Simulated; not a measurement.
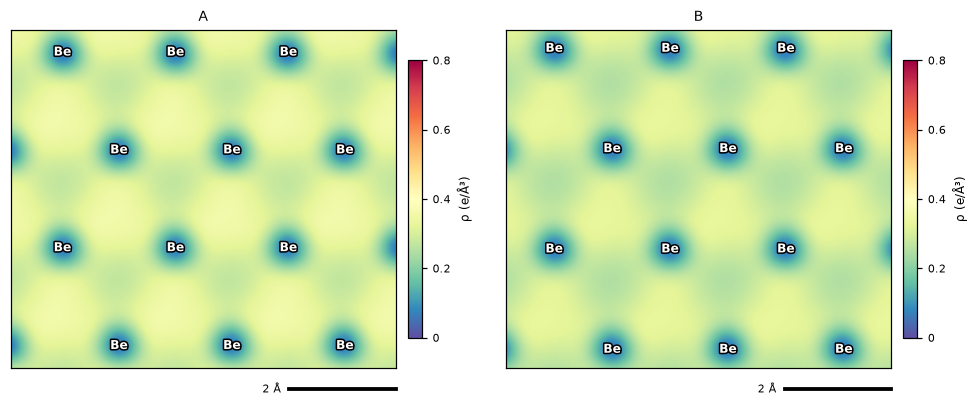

Be. The valence charge density (pseudo) of two cells that differ in size, on the (001) plane of each (indices in the axes of the calculation cell), at one length scale and on one colour scale; one has 6.6 and the other 7.1 Å³ an atom.

Method: DFT LDA+D3(BJ), scalar-relativistic, plane waves, PAW.

In a PAW calculation such maps are meaningful between the atoms, not at the nuclei.

Q: Which is the denser cell? Describe the effect of the change.

A: Panel A is the smaller cell, by 7 % in volume. From the larger cell to the smaller, one Be–Be contact goes from 2.18 to 2.12 Å, and the density at its midpoint from 0.29 to 0.31 e/Å³; the pressure goes from 0.2 to 13 GPa.

Timing: of two timed runs behind this (LDA+D3(BJ) single point; inputs of 2 atoms), the shorter took 37 s of wall time and the longer 39 s, on one thread of Arm Neoverse N1. The hosts were shared, so the times are rough. The program was a development build.
